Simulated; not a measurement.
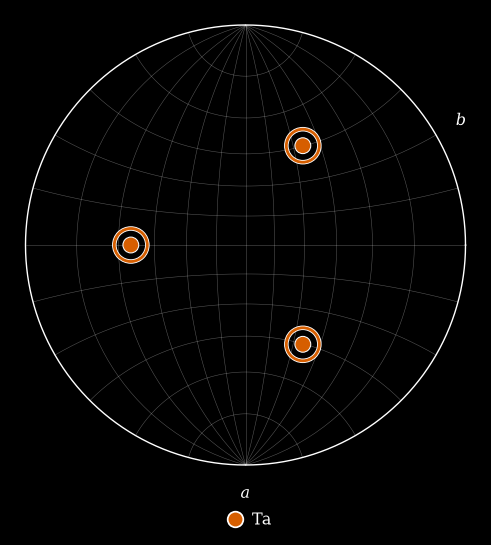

For TaN, a calculation's input that goes back to an entry of the Crystallography Open Database (an earlier step may have relaxed or displaced it): directions from one nitrogen atom at (1/3, 2/3, 1/4) to its bonded neighbours, in stereographic projection down c (filled: above the plane of the page or in it, open: below). All values are computed from the atomic coordinates in the standard setting (tolerance 0.002 Å).

Neighbours are counted up to 2.75 Å for Ta.

```
CELL_PARAMETERS angstrom
3.04800 0.00000 0.00000
-1.52400 2.63965 0.00000
0.00000 0.00000 4.91800
ATOMIC_POSITIONS crystal
Ta 0.00000 0.00000 0.00000
Ta 0.00000 0.00000 0.50000
N 0.33333 0.66667 0.25000
N 0.66667 0.33333 0.75000
```

Q: How many neighbours are there, and at what angles?

A: 6: 6 Ta at 2.15 Å. Angles between bonds: 70° (3×), 90° (6×), 132° (6×).

Q: What is the site's symmetry in the crystal?

A: Point group -6m2 (D3h), order 12: one −6 axis, three twofold axes, four mirror planes. In P6₃/mmc (No. 194) this is Wyckoff position 2c.

Timing: the calculation behind this (4 atoms in its input) took 93 s (wall time) on one thread (processor not recorded). The command was `dft run input.yaml --threads 1 --pin off --max-ram 3072MiB --backend cpu --events-out ev --progress --plain --runs-dir out`. The program was a development build.
